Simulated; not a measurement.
## TiAl: a changed input and its effect

System: TiAl (2 atoms in the cell).
Method of the first run: DFT PBEsol, scalar-relativistic, plane waves, PAW, no spin polarisation.

The structure derives from a Materials Project entry. Text and figures count atoms from 1; the logs count them from 0 in places.

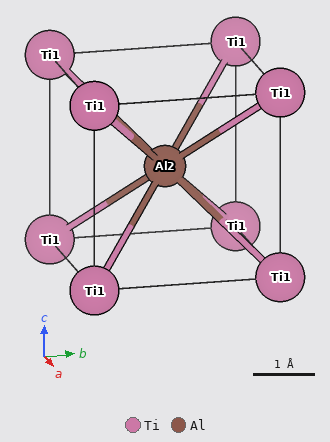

Figure 1. The structure (ball-and-stick view of the cell of the calculation, seen at an oblique angle; atoms are numbered from 1 in the order of the input).

### Input file, the first run
```yaml
crystal:
  lattice:
    - [3.179064, -0.03179064, 0.0]
    - [-0.03179064, 3.179064, 0.0]
    - [0.0, 0.0, 3.179064]
  atoms:
    - { symbol: Ti, position: [0.0, 0.0, 0.0] }
    - { symbol: Al, position: [0.5, 0.5, 0.5] }
basis:
  ecutwfc: 420
kpoints:
  mp_grid: { grid: [16, 16, 16] }
hamiltonian:
  xc: pbesol
scf:
  occupations: { method: gaussian, width: 0.15 }
output:
  forces: true
  stress: true
  eigenvalues: true
```

Launched with:
```bash
dft run input.yaml --threads 1 --pin off --max-ram 1228MiB --backend cpu --events-out ev --progress --plain --runs-dir out
```

Hardware: 1 thread of an x86-64 CPU, shared host.

### Output, shortened to warnings, some set-up lines, iterations and results (the first run)
```
Basis set: ecut = 420 eV, 619 PW (Γ), exchange–correlation on 48×48×48 points (8 copies of the dense FFT grid, shifted against one another)
Symmetry: 8 space group operations
k-points: 657 of 4096
Initial density: superposition of atomic densities (neutral atoms: chi_scale 0, normalization atom), corrected by the library's trained network
[...]
SCF iter   1: F=—  HF=-2998.993503 eV  |F-HF|=—  |Δ(HF+E_count)|=         —  Δρ=4.95e-3  dr2=1.18e-2  ethr=1.77e-3  ⟨swp⟩=5.0  Hψ=40763  notcnv=0
SCF iter   2: F=—  HF=-2998.991775 eV  |F-HF|=—  |Δ(HF+E_count)|=   1.73e-3  Δρ=3.48e-3  dr2=7.08e-3  ethr=7.86e-5  ⟨swp⟩=1.0  Hψ=13140  notcnv=0
SCF iter   3: F=—  HF=-2998.989899 eV  |F-HF|=—  |Δ(HF+E_count)|=   1.88e-3  Δρ=5.58e-4  dr2=4.51e-5  ethr=4.72e-5  ⟨swp⟩=2.1  Hψ=9908  notcnv=0
SCF iter   4: F=—  HF=-2998.989902 eV  |F-HF|=—  |Δ(HF+E_count)|=   3.15e-6  Δρ=1.10e-4  dr2=1.98e-6  ethr=3.01e-7  ⟨swp⟩=3.0  Hψ=13362  notcnv=0
SCF iter   5: F=-2998.989901 eV  HF=-2998.989902 eV  |F-HF|=3.32e-8  |Δ(HF+E_count)|=   5.05e-7  Δρ=1.37e-5  dr2=4.88e-8  ethr=1.32e-8  ⟨swp⟩=2.8  Hψ=12028  notcnv=0
SCF iter   6: F=-2998.989902 eV  HF=-2998.989902 eV  |F-HF|=4.52e-10  |Δ(HF+E_count)|=   7.73e-9  Δρ=2.45e-6  dr2=1.33e-9  ethr=3.25e-10  ⟨swp⟩=2.3  Hψ=28654  notcnv=0
SCF 1 converged in 6 iterations: F = -2998.989902 eV  dr2 = 1.33e-9
SCF converged after 6 iterations
Free energy (F): -2998.989902 eV
Harris-Foulkes:  -2998.989902 eV  (|F-HF|=4.52e-10)
Internal energy: -2998.961436 eV  (E = F + TS)
E sigma→0 (E₀):  -2998.975669 eV
Entropy (-TS):   -0.028465 eV (-14.233 meV/atom)
Fermi energy:    11.347184 eV
--- Per-component energies (eV) ---
  E_band       = -162.637571
  E_kinetic    = 296.376631
  E_local      = -1022.046791  (includes V_loc(G=0)·N_el)
  E_nonlocal   = 20.629325
  E_hartree    = 434.274431
  E_xc         = -136.584953
  E_vxc        = -151.281332  (∫ρ·V_xc dr)
  E_paw        = -1477.829893  (= ΣΔE_a)
  E_vpaw       = -174.864275  (= ΣTr[D̂ρ^β])
  E_aug_tail   = 0.000115  (compensation charges beyond the density's cutoff)
  E_ewald      = -1113.938825
  E_core_change = 0.158523  (= ΣΔE_core)
  E_smearing   = -0.028465  (= −TS)
  E_closure    = -0.000000  (closes the sum)
  Σ components = -2998.989902   (vs F -2998.989902, Δ=0.00e0)
--- Forces (eV/Å), atoms counted from 1 ---
  atom   1  Ti    -0.00000000     0.00000000     0.00000000
  atom   2  Al    -0.00000000     0.00000000    -0.00000000
  max |Σ_I F_I| component: 1.58e-30 eV/Å
--- Stress (GPa, compression-positive) ---
       -2.375859       1.363537       0.000000
        1.363537      -2.375859      -0.000000
        0.000000      -0.000000      -2.312805
  P = ⅓ Tr σ = -2.3548 GPa (-23.548 kbar)
```

The input of the second run differs as follows (lines with − go, lines with + come):
```diff
-    - { symbol: Ti, position: [0.0, 0.0, 0.0] }
-    - { symbol: Al, position: [0.5, 0.5, 0.5] }
+    - { symbol: Ti, position: [0.0, 0.0, 0.0], spin: 2.0 }
+    - { symbol: Al, position: [0.5, 0.5, 0.5], spin: 2.0 }
-  mp_grid: { grid: [16, 16, 16] }
+  mp_grid: { grid: [8, 8, 8] }
+  convergence: { dr2_threshold: 0.0001 }
+magnetization:
+  spin_polarized: true
```

How does the second run compare with the first run?

With the same functional and potentials, the second run lies 1.3 meV per atom higher (other lines of the input change too). With spin allowed, the absolute moment of the cell comes to 0.00 μB. The SCF takes 13 iterations against 6. The irreducible k-points go from 657 to 105. The two runs start from different initial densities, which also moves the count.

### Output, shortened to warnings, some set-up lines, iterations and results (the second run)
```
Warning: where an SCF of this run starts from atoms to list the orders of its open shells, Al (site 1, from 0) starts with 1.00 μB on its 3p shell, in the place of the 2.00 μB that the deck gives it: its open shells can hold no more by Hund's first rule. To start from spheres of the given moment, type scf.initial_density.shell_occupations: []
Warning: scf.convergence.dr2_threshold = 1e-4 eV is looser than this run's default, which is 1e-7 eV or tighter. The error in the forces grows as the threshold's square root, so leave the key out unless less accurate forces are enough
Warning: output.stress: scf.convergence.dr2_threshold = 1e-4 eV is looser than the 2e-10 eV advised for a printed stress (1e-10 eV for each atom of the cell: 2). What an SCF threshold leaves in a stress goes as its square root, and in the free energy as the threshold itself, and one threshold admits the most on a small cell: of the crystals measured, under no hybrid functional and no lock of the …
WARN: the starting moments were not kept: the SCF closed with an absolute magnetisation of 2.4e-5 μB, where they sum to 4 μB in size (2 sites). That is at most 0.1 of that sum. Measured as dr2_m measures the in/out step, that magnetisation stands 1.8e-10 eV from none, at or under the dr2_threshold of 1.0e-4 eV: it is no larger than a step whose dr2_m would equal this threshold. The system may …
Basis set: ecut = 420 eV, 619 PW (Γ), exchange–correlation on 48×48×48 points (8 copies of the dense FFT grid, shifted against one another)
Symmetry: 8 space group operations
k-points: 105 of 512
Initial density: superposition of atomic densities (chi_scale 0.1, normalization cell)
[...]
SCF iter   1: F=—  HF=-2998.172754 eV  |F-HF|=—  |Δ(HF+E_count)|=         —  Δρ=8.49e-2 (↑8.49e-2 ↓5.48e-2)  dr2=6.49e-1  dr2_m=1.36e0  M=0.706 μB ∫|m|=0.706 μB  β_m=0.30  …
SCF iter   2: F=—  HF=-2998.438194 eV  |F-HF|=—  |Δ(HF+E_count)|=   2.65e-1  Δρ=5.73e-2 (↑5.73e-2 ↓4.21e-2)  dr2=2.53e-1  dr2_m=6.86e-1  M=0.640 μB ∫|m|=0.640 μB  β_m=0.63  …
SCF iter   3: F=—  HF=-2998.990454 eV  |F-HF|=—  |Δ(HF+E_count)|=   5.52e-1  Δρ=1.40e-2 (↑1.40e-2 ↓5.60e-3)  dr2=5.07e-2  dr2_m=2.37e-2  M=0.349 μB ∫|m|=0.356 μB  β_m=0.58  …
SCF iter   4: F=—  HF=-2998.982872 eV  |F-HF|=—  |Δ(HF+E_count)|=   7.58e-3  Δρ=4.19e-3 (↑2.56e-3 ↓4.19e-3)  dr2=1.54e-3  dr2_m=3.17e-3  M=0.238 μB ∫|m|=0.247 μB  β_m=0.64  …
SCF iter   5: F=—  HF=-2998.984917 eV  |F-HF|=—  |Δ(HF+E_count)|=   2.05e-3  Δρ=2.29e-3 (↑2.06e-3 ↓2.29e-3)  dr2=7.91e-5  dr2_m=1.38e-3  M=0.169 μB ∫|m|=0.176 μB  β_m=0.82  …
SCF iter   6: F=—  HF=-2998.986987 eV  |F-HF|=—  |Δ(HF+E_count)|=   2.07e-3  Δρ=1.12e-3 (↑1.12e-3 ↓1.04e-3)  dr2=2.18e-5  dr2_m=3.40e-4  M=0.072 μB ∫|m|=0.075 μB  β_m=0.91  …
SCF iter   7: F=—  HF=-2998.987193 eV  |F-HF|=—  |Δ(HF+E_count)|=   2.06e-4  Δρ=4.37e-4 (↑4.37e-4 ↓8.34e-5)  dr2=8.90e-5  dr2_m=1.21e-5  M=0.010 μB ∫|m|=0.010 μB  β_m=0.95  …
SCF iter   8: F=—  HF=-2998.987202 eV  |F-HF|=—  |Δ(HF+E_count)|=   9.31e-6  Δρ=4.96e-5 (↑4.96e-5 ↓3.28e-5)  dr2=7.55e-7  dr2_m=4.08e-7  M=0.001 μB ∫|m|=0.001 μB  β_m=0.91  …
SCF iter   9: F=—  HF=-2998.987202 eV  |F-HF|=—  |Δ(HF+E_count)|=   8.98e-8  Δρ=9.33e-6 (↑9.27e-6 ↓9.33e-6)  dr2=7.97e-8  dr2_m=1.44e-8  M=-0.001 μB ∫|m|=0.001 μB  β_m=0.81  …
SCF iter  10: F=—  HF=-2998.987202 eV  |F-HF|=—  |Δ(HF+E_count)|=   5.87e-9  Δρ=9.93e-6 (↑9.23e-6 ↓9.93e-6)  dr2=6.95e-10  dr2_m=2.69e-8  M=-0.001 μB ∫|m|=0.001 μB  β_m=0.89  …
SCF iter  11: F=—  HF=-2998.987202 eV  |F-HF|=—  |Δ(HF+E_count)|=   2.29e-8  Δρ=2.04e-6 (↑2.04e-6 ↓1.48e-6)  dr2=4.86e-9  dr2_m=1.17e-10  M=-0.000 μB ∫|m|=0.000 μB  β_m=0.80  …
SCF iter  12: F=—  HF=-2998.987202 eV  |F-HF|=—  |Δ(HF+E_count)|=   1.48e-9  Δρ=7.81e-7 (↑6.06e-7 ↓7.81e-7)  dr2=8.25e-10  dr2_m=2.41e-11  M=-0.000 μB ∫|m|=0.000 μB  β_m=0.81 …
SCF iter  13: F=-2998.987202 eV  HF=-2998.987202 eV  |F-HF|=4.55e-12  |Δ(HF+E_count)|=  1.45e-10  Δρ=2.10e-7 (↑1.51e-7 ↓2.10e-7)  dr2=9.39e-12  dr2_m=5.54e-12  M=-0.000 μB …
SCF 1 converged in 13 iterations: F = -2998.987202 eV  dr2 = 9.39e-12
WARN: the starting moments were not kept: the SCF closed with an absolute magnetisation of 2.4e-5 μB, where they sum to 4 μB in size (2 sites). That is at most 0.1 of that sum. Measured as dr2_m measures the in/out step, that magnetisation stands 1.8e-10 eV from none, at or under the dr2_threshold …
SCF converged after 13 iterations
Magnetization: -0.0000 μB (7.5000 up, 7.5000 down)
Absolute magnetization: 0.0000 μB (∫|ρ↑−ρ↓|, with the PAW one-centre terms)
Spin contamination: 0.0000 ħ² per cell (⟨S²⟩ above its minimum at these occupations)
Per-site moments (μB) at R_I (Å): [(-1.7398755806308664e-5, 1.1281159912212424), (-2.465630388529145e-7, 1.1281159912212424)]
Free energy (F): -2998.987202 eV
Harris-Foulkes:  -2998.987202 eV  (|F-HF|=4.55e-12)
Internal energy: -2998.956408 eV  (E = F + TS)
E sigma→0 (E₀):  -2998.971805 eV
Entropy (-TS):   -0.030794 eV (-15.397 meV/atom)
Fermi energy:    11.345249 eV
--- Per-component energies (eV) ---
  E_band       = -162.645110
  E_kinetic    = 296.378306
  E_local      = -1022.029845  (includes V_loc(G=0)·N_el)
  E_nonlocal   = 20.628384
  E_hartree    = 434.260218
  E_xc         = -136.585019
  E_vxc        = -151.281319  (∫ρ·V_xc dr)
  E_paw        = -1477.828265  (= ΣΔE_a)
  E_vpaw       = -174.861245  (= ΣTr[D̂ρ^β])
[...]
```

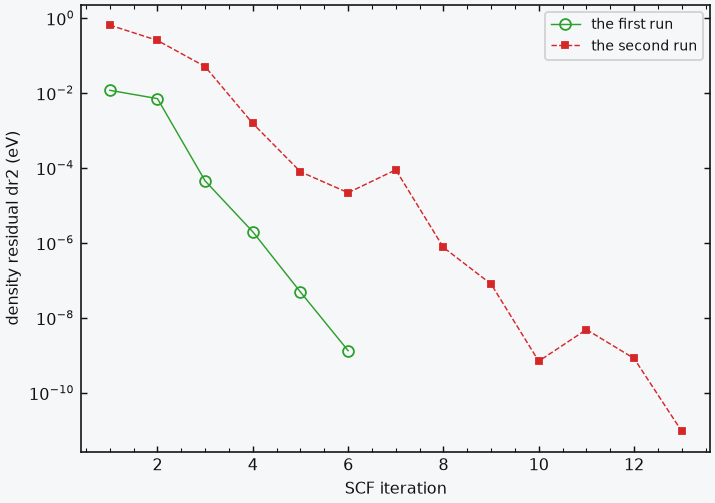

Figure 2. Convergence of the two runs: density residual dr2 against the SCF iteration. The first run takes 6 iterations in all, and the second run takes 13.

### The two runs side by side

```csv
quantity,the first run,the second run
outcome,converged,converged
free energy per atom (eV),−1499.4950,−1499.4936
"energy per atom, smearing taken to zero (eV)",−1499.4878,−1499.4859
gap on the mesh (eV),0.00,0.00
pressure (GPa),−2.35,−2.30
largest force (eV/Å),0.000,0.000
SCF iterations,6,13
irreducible k-points,657,105
plane waves at Γ,619,619
net moment of the cell (μB),–,0.00
absolute moment of the cell (μB),–,0.00
wall time (shared host),8.7 s,4.5 s
```

For the second run: These settings are looser than, or depart from, a standard set-up, so the numbers are not reference values for this system. Warnings: the SCF threshold is loose for the printed forces; some starting moments were not kept; the SCF threshold is looser than advised for the printed stress.
